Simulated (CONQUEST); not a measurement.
**Molecular dynamics, with input and output: GaP (part 3 of 3)**

GaP (4 atoms in the cell); Kohn-Sham DFT of a periodic cell, PBE with D2, PseudoDojo NC PBE, no spin polarisation (CONQUEST 1.3); 4×4×3 k-mesh, methfessel-paxton of 0.05 eV. The structure derives from an entry of the Crystallography Open Database. It belongs to a series of runs on one base structure; here: atoms moved at random by about 0.02 A.

Geometry of the input (Å; fractional positions):
```
3.8541  0.0000  0.0000
0.0000  3.8541  0.0000
0.0000  0.0000  5.4505
Ga 0.0041  0.0027  0.0007
Ga 0.5041  0.5027  0.5007
P  0.4987  0.9965  0.7504
P  0.9987  0.4965  0.2504
```

### Log, continued
```
      PulayMixSC: Starting Pulay mixing, A_up =  0.500 A_dn =  0.500
      PulayMixSC: Spin non-polarised calculation.
          Harris-Foulkes Energy            :      -166.862862990268724 Ha
          Free Energy (E-TS)               :      -166.862857982732805 Ha
      PulayMixSC: Pulay iteration     1 residual:              0.25892E-04
          Harris-Foulkes Energy            :      -166.862858583152587 Ha
          Free Energy (E-TS)               :      -166.862853563119984 Ha
      PulayMixSC: Pulay iteration     2 residual:              0.14104E-04
          Harris-Foulkes Energy            :      -166.862856596895455 Ha
          Free Energy (E-TS)               :      -166.862851562641509 Ha
      PulayMixSC: Pulay iteration     3 residual:              0.15418E-05
      PulayMixSC: Reached SCF tolerance of  0.15418E-05 after      3 iterations
      | Number of electrons      =        36.000030
      | GS Energy with kT -> 0   =      -166.862853240726167 Ha
      | Free Energy as E-TS      =      -166.862851562641509 Ha
      |* Harris-Foulkes energy   =      -166.862856596895455 Ha
      |* DFT total energy        =      -166.862856591797424 Ha

      force: Maximum force :        0.00757724(Ha/a0) on atom         3 in y direction
      force: Force Residual:        0.00747315 Ha/a0
      force: Total stress:          0.16121790     0.23742845     1.17933929 GPa
      force: Average pressure:     -0.52599521 GPa

      get_E_and_F: Change in energy during last step of electronic optimisation:  0.19863E-05
    integrate_pt: second call

    MD step:     13 KE:         0.00129636 Ha IntEnergy:        -166.86285660 Ha TotalEnergy:        -166.86156023 Ha
    Ionic temperature       :     68.22760985 K
    Maximum force:               0.00757724 Ha/a0
    Force Residual:              0.00747315 Ha/a0
    Energy change:               0.00005811 Ha
    Conserved quantity H'   :   -166.86125448 Ha
    Components of conserved quantity
    Kinetic energy          :      0.00129636 Ha
    Potential energy        :   -166.86285660 Ha
    SVR energy              :      0.00021446 Ha

      Simulation cell dimensions:     7.2832 a0 x     7.2832 a0 x    10.3000 a0

      Atomic coordinates (a0)
         Atom         X         Y         Z  Species
            1    0.0366    7.2700    0.0215        1
            2    3.6527    3.6619    5.1401        1
            3    3.6362    0.0733    7.6998        2
            4    0.0122    3.5910    2.6140        2
    get_T_and_KE: KE:     0.001388 Ha
    get_T_and_KE: T:     73.032235 K
    get_P_and_stress:  P:    -0.476179 GPa
    get_P_and_stress: PV:     0.000000 Ha
    write_md_data: starting

    md_run: iteration    14
    integrate_pt: first call
    update_pos_and_box: starting

    Screened ion int: energy:    -132.378786700109 Ha

      PulayMixSC: Starting Pulay mixing, A_up =  0.500 A_dn =  0.500
      PulayMixSC: Spin non-polarised calculation.
          Harris-Foulkes Energy            :      -166.862795362380865 Ha
          Free Energy (E-TS)               :      -166.862790003215366 Ha
      PulayMixSC: Pulay iteration     1 residual:              0.10112E-04
          Harris-Foulkes Energy            :      -166.862795361087848 Ha
          Free Energy (E-TS)               :      -166.862789978363111 Ha
      PulayMixSC: Pulay iteration     2 residual:              0.41594E-05
      PulayMixSC: Reached SCF tolerance of  0.41594E-05 after      2 iterations
      | Number of electrons      =        36.000021
      | GS Energy with kT -> 0   =      -166.862791772604680 Ha
      | Free Energy as E-TS      =      -166.862789978363111 Ha
      |* Harris-Foulkes energy   =      -166.862795361087848 Ha
      |* DFT total energy        =      -166.862795084636247 Ha

      force: Maximum force :        0.00842986(Ha/a0) on atom         3 in y direction
      force: Force Residual:        0.00806987 Ha/a0
      force: Total stress:          0.15010015     0.24071788     1.18293805 GPa
      force: Average pressure:     -0.52458536 GPa

      get_E_and_F: Change in energy during last step of electronic optimisation:  0.12930E-08
    integrate_pt: second call

    MD step:     14 KE:         0.00132406 Ha IntEnergy:        -166.86279536 Ha TotalEnergy:        -166.86147130 Ha
    Ionic temperature       :     69.68506603 K
    Maximum force:               0.00842986 Ha/a0
    Force Residual:              0.00806987 Ha/a0
    Energy change:               0.00006124 Ha
    Conserved quantity H'   :   -166.86125684 Ha
    Components of conserved quantity
    Kinetic energy          :      0.00132406 Ha
    Potential energy        :   -166.86279536 Ha
    SVR energy              :      0.00025443 Ha

      Simulation cell dimensions:     7.2832 a0 x     7.2832 a0 x    10.3000 a0

      Atomic coordinates (a0)
         Atom         X         Y         Z  Species
            1    0.0367    7.2672    0.0224        1
            2    3.6511    3.6621    5.1390        1
            3    3.6375    0.0799    7.6984        2
            4    0.0141    3.5904    2.6157        2
    get_T_and_KE: KE:     0.001284 Ha
    get_T_and_KE: T:     67.581283 K
    get_P_and_stress:  P:    -0.478487 GPa
    get_P_and_stress: PV:     0.000000 Ha
    write_md_data: starting

    md_run: iteration    15
    integrate_pt: first call
    update_pos_and_box: starting

    Screened ion int: energy:    -132.378704011094 Ha

      PulayMixSC: Starting Pulay mixing, A_up =  0.500 A_dn =  0.500
      PulayMixSC: Spin non-polarised calculation.
          Harris-Foulkes Energy            :      -166.862733659848885 Ha
          Free Energy (E-TS)               :      -166.862728112282809 Ha
      PulayMixSC: Pulay iteration     1 residual:              0.14100E-04
          Harris-Foulkes Energy            :      -166.862732532813851 Ha
          Free Energy (E-TS)               :      -166.862726981311596 Ha
      PulayMixSC: Pulay iteration     2 residual:              0.71314E-05
      PulayMixSC: Reached SCF tolerance of  0.71314E-05 after      2 iterations
      | Number of electrons      =        36.000022
      | GS Energy with kT -> 0   =      -166.862728831812348 Ha
      | Free Energy as E-TS      =      -166.862726981311596 Ha
      |* Harris-Foulkes energy   =      -166.862732532813851 Ha
      |* DFT total energy        =      -166.862731354088368 Ha

      force: Maximum force :        0.00914737(Ha/a0) on atom         3 in y direction
      force: Force Residual:        0.00860555 Ha/a0
      force: Total stress:          0.14089997     0.23471707     1.17830265 GPa
      force: Average pressure:     -0.51797323 GPa

      get_E_and_F: Change in energy during last step of electronic optimisation:  0.11270E-05
    integrate_pt: second call

    MD step:     15 KE:         0.00121839 Ha IntEnergy:        -166.86273253 Ha TotalEnergy:        -166.86151415 Ha
    Ionic temperature       :     64.12360581 K
    Maximum force:               0.00914737 Ha/a0
    Force Residual:              0.00860555 Ha/a0
    Energy change:               0.00006283 Ha
    Conserved quantity H'   :   -166.86125971 Ha
    Components of conserved quantity
    Kinetic energy          :      0.00121839 Ha
    Potential energy        :   -166.86273253 Ha
    SVR energy              :      0.00017483 Ha

      Simulation cell dimensions:     7.2832 a0 x     7.2832 a0 x    10.3000 a0

      Atomic coordinates (a0)
         Atom         X         Y         Z  Species
            1    0.0368    7.2643    0.0233        1
            2    3.6496    3.6624    5.1380        1
            3    3.6389    0.0861    7.6973        2
            4    0.0160    3.5900    2.6172        2
    get_T_and_KE: KE:     0.001298 Ha
    get_T_and_KE: T:     68.312793 K
    get_P_and_stress:  P:    -0.471376 GPa
    get_P_and_stress: PV:     0.000000 Ha
    write_md_data: starting

    BIBLIOGRAPHY: Please consider citing the following references in the conquest.bib file

    CONQUEST:         Bowler2002pt, Miyazaki2004, Nakata2020
    Basis:            Bowler2019
    DM:               Bowler:2006xr
    Pseudopotentials: Hamann2013, Bowler2019
    MD:               Arita2014,
    XC functional:    Perdew1996
```

### File coords.dat
```
    7.2831660767     0.0000000000     0.0000000000
    0.0000000000     7.2831660767     0.0000000000
    0.0000000000     0.0000000000    10.2999522423
4
  0.0040800000   0.0027370000   0.0006640000 1 T T T
  0.5040800000   0.5027370000   0.5006640000 1 T T T
  0.4986535000   0.9964995000   0.7504475000 2 T T T
  0.9986535000   0.4964995000   0.2504475000 2 T T T
```

### Trajectory as extended XYZ (Å, eV, eV/Å), 16 frames, from step=0 to step=15
```
4
Lattice="3.8541 0.0000 0.0000 0.0000 3.8541 0.0000 0.0000 0.0000 5.4505" Properties=species:S:1:pos:R:3:forces:R:3 step=0 time_fs=0.0 energy=-4540.57615 temperature=100.0 pressure_GPa=0.07
Ga    0.0157    0.0105    0.0036   -0.2210  -0.2555  -0.0152
Ga    1.9428    1.9376    2.7289   -0.2210  -0.2555  -0.0152
P     1.9219    3.8406    4.0903    0.2224   0.2613   0.0136
P     3.8489    1.9136    1.3651    0.2224   0.2613   0.0136
4
Lattice="3.8541 0.0000 0.0000 0.0000 3.8541 0.0000 0.0000 0.0000 5.4505" Properties=species:S:1:pos:R:3:forces:R:3 step=1 time_fs=1.0 energy=-4540.57707 temperature=118.9 pressure_GPa=-0.45
Ga    0.0162    0.0094    0.0043   -0.2275  -0.2542  -0.0282
Ga    1.9421    1.9377    2.7281   -0.2124  -0.2252   0.0020
P     1.9216    3.8447    4.0888    0.2303   0.1973   0.0892
P     3.8495    1.9119    1.3668    0.2089   0.2978  -0.0673
4
Lattice="3.8541 0.0000 0.0000 0.0000 3.8541 0.0000 0.0000 0.0000 5.4505" Properties=species:S:1:pos:R:3:forces:R:3 step=2 time_fs=2.0 energy=-4540.57774 temperature=106.1 pressure_GPa=-0.45
Ga    0.0167    0.0080    0.0050   -0.2319  -0.2549  -0.0354
Ga    1.9414    1.9377    2.7273   -0.1990  -0.1763   0.0153
P     1.9214    3.8493    4.0872    0.2369   0.1478   0.0564
P     3.8503    1.9102    1.3686    0.1951   0.2959  -0.0388
4
Lattice="3.8541 0.0000 0.0000 0.0000 3.8541 0.0000 0.0000 0.0000 5.4505" Properties=species:S:1:pos:R:3:forces:R:3 step=3 time_fs=3.0 energy=-4540.57812 temperature=87.2 pressure_GPa=-0.47
Ga    0.0171    0.0068    0.0057   -0.2354  -0.2526  -0.0475
Ga    1.9407    1.9377    2.7266   -0.1864  -0.1379   0.0315
P     1.9212    3.8536    4.0857    0.2442   0.0879   0.1286
P     3.8511    1.9087    1.3702    0.1795   0.3166  -0.1152
4
Lattice="3.8541 0.0000 0.0000 0.0000 3.8541 0.0000 0.0000 0.0000 5.4505" Properties=species:S:1:pos:R:3:forces:R:3 step=4 time_fs=4.0 energy=-4540.57821 temperature=99.7 pressure_GPa=-0.46
Ga    0.0175    0.0056    0.0063   -0.2373  -0.2496  -0.0545
Ga    1.9400    1.9377    2.7259   -0.1728  -0.0940   0.0414
P     1.9212    0.0035    4.0844    0.2449   0.0449   0.0966
P     3.8518    1.9075    1.3717    0.1658   0.3098  -0.0850
4
Lattice="3.8541 0.0000 0.0000 0.0000 3.8541 0.0000 0.0000 0.0000 5.4505" Properties=species:S:1:pos:R:3:forces:R:3 step=5 time_fs=5.0 energy=-4540.57806 temperature=89.0 pressure_GPa=-0.47
Ga    0.0178    0.0043    0.0069   -0.2387  -0.2439  -0.0663
Ga    1.9392    1.9377    2.7252   -0.1583  -0.0563   0.0557
P     1.9212    0.0077    4.0830    0.2490  -0.0159   0.1671
P     3.8527    1.9062    1.3733    0.1484   0.3278  -0.1562
4
Lattice="3.8541 0.0000 0.0000 0.0000 3.8541 0.0000 0.0000 0.0000 5.4505" Properties=species:S:1:pos:R:3:forces:R:3 step=6 time_fs=6.0 energy=-4540.57768 temperature=83.3 pressure_GPa=-0.48
Ga    0.0181    0.0030    0.0075   -0.2373  -0.2380  -0.0715
Ga    1.9385    1.9377    2.7245   -0.1422  -0.0116   0.0649
P     1.9213    0.0118    4.0817    0.2479  -0.0599   0.1367
P     3.8535    1.9051    1.3747    0.1323   0.3162  -0.1287
4
Lattice="3.8541 0.0000 0.0000 0.0000 3.8541 0.0000 0.0000 0.0000 5.4505" Properties=species:S:1:pos:R:3:forces:R:3 step=7 time_fs=7.0 energy=-4540.57712 temperature=77.8 pressure_GPa=-0.48
Ga    0.0184    0.0017    0.0081   -0.2365  -0.2300  -0.0827
Ga    1.9378    1.9377    2.7238   -0.1265   0.0244   0.0783
P     1.9215    0.0156    4.0806    0.2479  -0.1143   0.1979
P     0.0003    1.9042    1.3761    0.1159   0.3281  -0.1913
4
Lattice="3.8541 0.0000 0.0000 0.0000 3.8541 0.0000 0.0000 0.0000 5.4505" Properties=species:S:1:pos:R:3:forces:R:3 step=8 time_fs=8.0 energy=-4540.57639 temperature=95.6 pressure_GPa=-0.47
Ga    0.0186    0.0004    0.0086   -0.2331  -0.2224  -0.0879
Ga    1.9371    1.9376    2.7232   -0.1098   0.0663   0.0858
P     1.9217    0.0194    4.0795    0.2437  -0.1571   0.1731
P     0.0012    1.9033    1.3774    0.0985   0.3161  -0.1684
4
Lattice="3.8541 0.0000 0.0000 0.0000 3.8541 0.0000 0.0000 0.0000 5.4505" Properties=species:S:1:pos:R:3:forces:R:3 step=9 time_fs=9.0 energy=-4540.57536 temperature=85.7 pressure_GPa=-0.48
Ga    0.0188    3.8531    0.0092   -0.2307  -0.2110  -0.0996
Ga    1.9362    1.9376    2.7225   -0.0914   0.1038   0.0990
P     1.9221    0.0235    4.0783    0.2433  -0.2138   0.2336
P     0.0023    1.9025    1.3787    0.0793   0.3277  -0.2315
4
Lattice="3.8541 0.0000 0.0000 0.0000 3.8541 0.0000 0.0000 0.0000 5.4505" Properties=species:S:1:pos:R:3:forces:R:3 step=10 time_fs=10.0 energy=-4540.57416 temperature=100.3 pressure_GPa=-0.47
Ga    0.0190    3.8516    0.0098   -0.2248  -0.2001  -0.1050
Ga    1.9354    1.9376    2.7219   -0.0722   0.1483   0.1060
P     1.9225    0.0274    4.0773    0.2384  -0.2541   0.2074
P     0.0033    1.9018    1.3800    0.0574   0.3105  -0.2085
4
Lattice="3.8541 0.0000 0.0000 0.0000 3.8541 0.0000 0.0000 0.0000 5.4505" Properties=species:S:1:pos:R:3:forces:R:3 step=11 time_fs=11.0 energy=-4540.57268 temperature=79.2 pressure_GPa=-0.48
Ga    0.0192    3.8500    0.0104   -0.2193  -0.1861  -0.1169
Ga    1.9345    1.9377    2.7212   -0.0516   0.1861   0.1189
P     1.9230    0.0316    4.0762    0.2343  -0.3089   0.2655
P     0.0044    1.9012    1.3812    0.0357   0.3193  -0.2676
4
Lattice="3.8541 0.0000 0.0000 0.0000 3.8541 0.0000 0.0000 0.0000 5.4505" Properties=species:S:1:pos:R:3:forces:R:3 step=12 time_fs=12.0 energy=-4540.57118 temperature=71.4 pressure_GPa=-0.48
Ga    0.0193    3.8486    0.0109   -0.2118  -0.1739  -0.1280
Ga    1.9337    1.9377    2.7206   -0.0316   0.2258   0.1295
P     1.9236    0.0353    4.0753    0.2270  -0.3544   0.3175
P     0.0054    1.9007    1.3823    0.0147   0.3100  -0.3214
4
Lattice="3.8541 0.0000 0.0000 0.0000 3.8541 0.0000 0.0000 0.0000 5.4505" Properties=species:S:1:pos:R:3:forces:R:3 step=13 time_fs=13.0 energy=-4540.56960 temperature=73.0 pressure_GPa=-0.48
Ga    0.0194    3.8471    0.0114   -0.2034  -0.1598  -0.1286
Ga    1.9329    1.9378    2.7200   -0.0106   0.2639   0.1332
P     1.9242    0.0388    4.0746    0.2169  -0.3896   0.2569
P     0.0064    1.9003    1.3833   -0.0064   0.2927  -0.2631
4
Lattice="3.8541 0.0000 0.0000 0.0000 3.8541 0.0000 0.0000 0.0000 5.4505" Properties=species:S:1:pos:R:3:forces:R:3 step=14 time_fs=14.0 energy=-4540.56794 temperature=67.6 pressure_GPa=-0.48
Ga    0.0194    3.8456    0.0119   -0.1964  -0.1451  -0.1400
Ga    1.9321    1.9379    2.7194    0.0086   0.2945   0.1422
P     1.9249    0.0423    4.0738    0.2121  -0.4335   0.2983
P     0.0075    1.8999    1.3842   -0.0264   0.2948  -0.3050
4
Lattice="3.8541 0.0000 0.0000 0.0000 3.8541 0.0000 0.0000 0.0000 5.4505" Properties=species:S:1:pos:R:3:forces:R:3 step=15 time_fs=15.0 energy=-4540.56623 temperature=68.3 pressure_GPa=-0.47
Ga    0.0194    3.8441    0.0123   -0.1875  -0.1302  -0.1516
Ga    1.9313    1.9380    2.7189    0.0286   0.3277   0.1497
P     1.9256    0.0456    4.0732    0.2024  -0.4704   0.3394
P     0.0085    1.8997    1.3850   -0.0465   0.2841  -0.3425
```

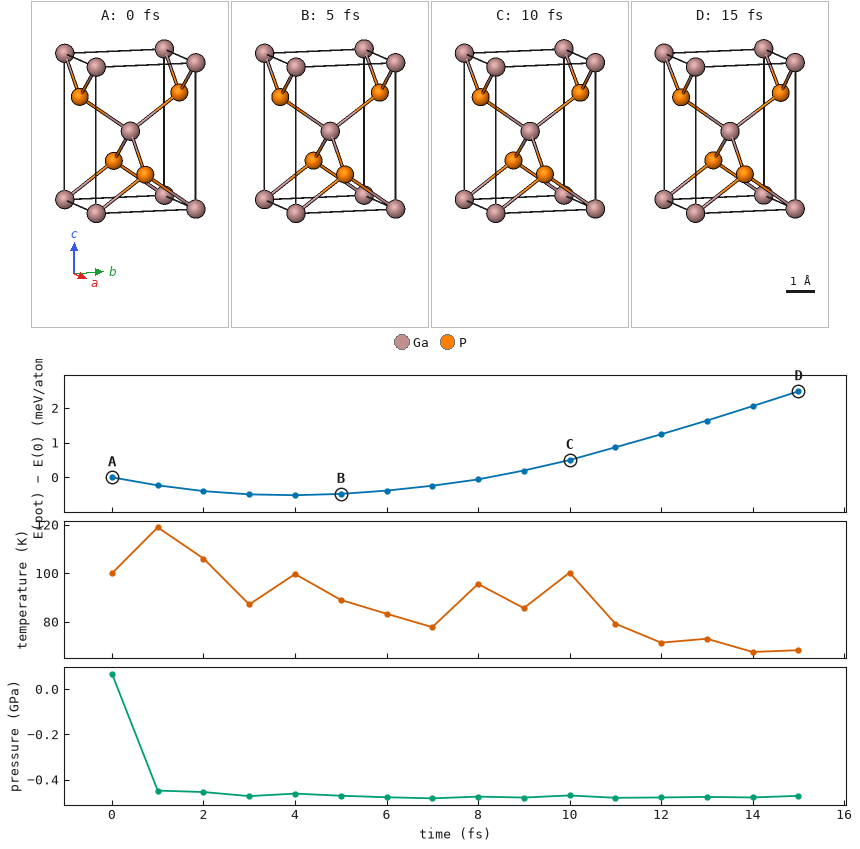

Figure 1. Frames of the molecular dynamics (ball-and-stick, simulation cell, seen slightly off an axis) above the curves, on which the letters mark them. The trajectory kept here has 16 frames over 15 fs. The temperature starts at 100 K, ranges from 68 to 119 K and averages 80 K over the second half. The potential energy ends 2.5 meV/atom above its first value. The conserved quantity stays within 0.41 meV/atom. With the common drift removed, the root-mean-square displacement is 0.04 Å.

Launch command: `Conquest`.
